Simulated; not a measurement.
System: AlB3H12.

Input

```
crystal:
  lattice:
    - [17.9969859406, 0.0, 0.0]
    - [0.0, 6.0940749705, 0.0]
    - [0.0, 0.0, 6.3358319306]
  atoms:
    - { symbol: Al, position: [0.13277941, 0.64844054, 0.21424901] }
    - { symbol: Al, position: [0.86722059, 0.35155946, 0.71424901] }
    - { symbol: Al, position: [0.63277941, 0.85155946, 0.21424901] }
    - { symbol: Al, position: [0.36722059, 0.14844054, 0.71424901] }
    - { symbol: B, position: [0.59152021, 0.98331605, 0.50378926] }
    - { symbol: B, position: [0.71851318, 0.01337451, 0.04037122] }
    - { symbol: B, position: [0.40847979, 0.01668395, 0.00378926] }
    - { symbol: B, position: [0.09152021, 0.51668395, 0.50378926] }
    - { symbol: B, position: [0.90847979, 0.48331605, 0.00378926] }
    - { symbol: B, position: [0.21851318, 0.48662549, 0.04037122] }
    - { symbol: B, position: [0.91072129, 0.06143849, 0.57358057] }
    - { symbol: B, position: [0.08927871, 0.93856151, 0.07358057] }
    - { symbol: B, position: [0.58927871, 0.56143849, 0.07358057] }
    - { symbol: B, position: [0.41072129, 0.43856151, 0.57358057] }
    - { symbol: B, position: [0.78148682, 0.51337451, 0.54037122] }
    - { symbol: B, position: [0.28148682, 0.98662549, 0.54037122] }
    - { symbol: H, position: [0.86735764, 0.31528857, 0.99006764] }
    - { symbol: H, position: [0.60421038, 0.54792044, 0.89030136] }
    - { symbol: H, position: [0.91702628, 0.57132841, 0.82473971] }
    - { symbol: H, position: [0.34928938, 0.9886528, 0.48878556] }
    - { symbol: H, position: [0.7338044, 0.20199795, 0.06668207] }
    - { symbol: H, position: [0.08297372, 0.42867159, 0.32473971] }
    - { symbol: H, position: [0.22798485, 0.57919941, 0.21723647] }
    - { symbol: H, position: [0.36735764, 0.18471143, 0.99006764] }
    - { symbol: H, position: [0.27201515, 0.07919941, 0.71723647] }
    - { symbol: H, position: [0.94615799, 0.92234244, 0.65927602] }
    - { symbol: H, position: [0.2661956, 0.79800205, 0.56668207] }
    - { symbol: H, position: [0.12506343, 0.38611764, 0.60680286] }
    - { symbol: H, position: [0.96814311, 0.41948458, 0.05895703] }
    - { symbol: H, position: [0.39578962, 0.45207956, 0.39030136] }
    - { symbol: H, position: [0.74930549, 0.4055866, 0.41234141] }
    - { symbol: H, position: [0.87493657, 0.61388236, 0.10680286] }
    - { symbol: H, position: [0.75069451, 0.9055866, 0.91234141] }
    - { symbol: H, position: [0.37493657, 0.88611764, 0.10680286] }
    - { symbol: H, position: [0.44615799, 0.57765756, 0.65927602] }
    - { symbol: H, position: [0.55384201, 0.42234244, 0.15927602] }
    - { symbol: H, position: [0.89578962, 0.04792044, 0.39030136] }
    - { symbol: H, position: [0.7661956, 0.70199795, 0.56668207] }
    - { symbol: H, position: [0.84928938, 0.5113472, 0.48878556] }
    - { symbol: H, position: [0.25069451, 0.5944134, 0.91234141] }
    - { symbol: H, position: [0.77201515, 0.42080059, 0.71723647] }
    - { symbol: H, position: [0.44733911, 0.26318637, 0.59997631] }
    - { symbol: H, position: [0.94733911, 0.23681363, 0.59997631] }
    - { symbol: H, position: [0.24930549, 0.0944134, 0.41234141] }
    - { symbol: H, position: [0.62506343, 0.11388236, 0.60680286] }
    - { symbol: H, position: [0.03185689, 0.58051542, 0.55895703] }
    - { symbol: H, position: [0.58297372, 0.07132841, 0.32473971] }
    - { symbol: H, position: [0.46814311, 0.08051542, 0.05895703] }
    - { symbol: H, position: [0.53185689, 0.91948458, 0.55895703] }
    - { symbol: H, position: [0.15071062, 0.4886528, 0.98878556] }
    - { symbol: H, position: [0.05384201, 0.07765756, 0.15927602] }
    - { symbol: H, position: [0.2338044, 0.29800205, 0.06668207] }
    - { symbol: H, position: [0.55266089, 0.73681363, 0.09997631] }
    - { symbol: H, position: [0.13264236, 0.68471143, 0.49006764] }
    - { symbol: H, position: [0.72798485, 0.92080059, 0.21723647] }
    - { symbol: H, position: [0.63264236, 0.81528857, 0.49006764] }
    - { symbol: H, position: [0.65009411, 0.57120358, 0.17442188] }
    - { symbol: H, position: [0.84990589, 0.07120358, 0.67442188] }
    - { symbol: H, position: [0.65071062, 0.0113472, 0.98878556] }
    - { symbol: H, position: [0.15009411, 0.92879642, 0.17442188] }
    - { symbol: H, position: [0.41702628, 0.92867159, 0.82473971] }
    - { symbol: H, position: [0.10421038, 0.95207956, 0.89030136] }
    - { symbol: H, position: [0.34990589, 0.42879642, 0.67442188] }
    - { symbol: H, position: [0.05266089, 0.76318637, 0.09997631] }
kpoints:
  mp_grid: { grid: [2, 5, 5] }
scf:
  occupations: { method: fermi_dirac, width: 0.02 }
hamiltonian:
  xc: pbe
  pseudopotentials: { kind: paw }
output:
  forces: true
  stress: true
  populations: true
  efg:
    quadrupole_moments_barn: { Al: 0.1466, B: 0.04059, H: 0.00285783 }
    contact_densities: true
  write_density: true
  write_potential: true
  elf: true
  volumetric_format: npy
```

Launched as:

```sh
dft run input.yaml --threads 1 --pin off --max-ram 2560MiB --backend cpu --events-out ev --progress --plain --runs-dir out
```

Below, planes, directions and counts refer to the conventional cell (a = 18.00 Å, b = 6.09 Å, c = 6.34 Å, α = 90.00°, β = 90.00°, γ = 90.00°).

Space group Pna2₁; a structure from a database of computed crystals, not necessarily the ambient phase.

Theory: DFT, PBE, plane-wave PAW, default files, scalar-relativistic.

**What can the converged valence pseudo-density and electron localisation function tell about the bonding?**

B–H (1.19 Å): the density is about 1.2 e/Å³ at the midpoint; the ELF is about 1 at the midpoint (an ordinary covalent bond to hydrogen).
Al–H (1.75 Å): ρ at the midpoint is about 0.36 e/Å³; the ELF climbs to about 1 towards the hydrogen.
B–H (1.26 Å): ρ is about 0.95 e/Å³ halfway; the ELF climbs to about 1 towards the hydrogen: a covalent bond by its length.

**Metal or insulator at this level of theory?**

It is gapped, with a Kohn–Sham gap of 6.4 eV on the k-point mesh, an upper bound to the gap of this method.

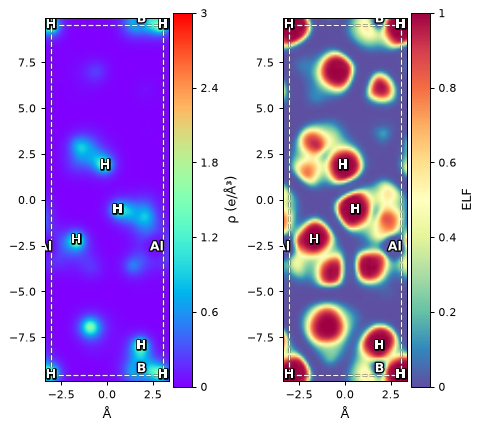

Computed valence pseudo-density and electron localisation function on the (101) plane of the conventional cell, in this order. Atoms just off the plane (B, 0.4 Å away and H, 0.3 Å away) can leave unmarked features too.

The run behind this (64 atoms in its input) took 5.1 min on one thread of Arm Neoverse V1. The host was shared with other jobs. The program was a development build.
